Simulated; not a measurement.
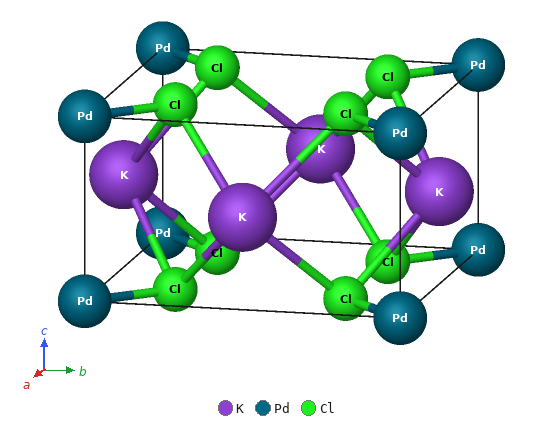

Crystal structure, ball-and-stick style, seen slightly off an axis. Atoms at the boundary of the conventional unit cell (the box) are drawn once for each face, edge or corner they touch.

Q: Determine the stoichiometry.

A: K2PdCl4. The cell holds 2 K, 1 Pd, 4 Cl, counting shared atoms by their share.

Q: Lattice type?

A: Primitive tetragonal.

Q: What is the Hermann-Mauguin symbol of the space group?

A: P4/mmm (No. 123), with K on 2e, Pd on 1a and Cl on 4j.

Q: What is the topology of the bonding, in broad terms?

A: With all bonds counted the structure is a three-dimensional framework. Leaving out the bonds to K, what remains is separate PdCl4 groups.

Provenance: a structure as deposited in the Crystallography Open Database. Earlier steps of the study may have refined or changed the cell and positions. It went into a calculation with the program.

The PBEsol single point behind this (7 atoms in its input) took 4.5 s of wall time on one thread (processor not recorded). Launch command: `dft run input.yaml --threads 1 --pin off --max-ram 2560MiB --backend cpu --events-out ev --progress --plain --runs-dir out`. The program was a development build.
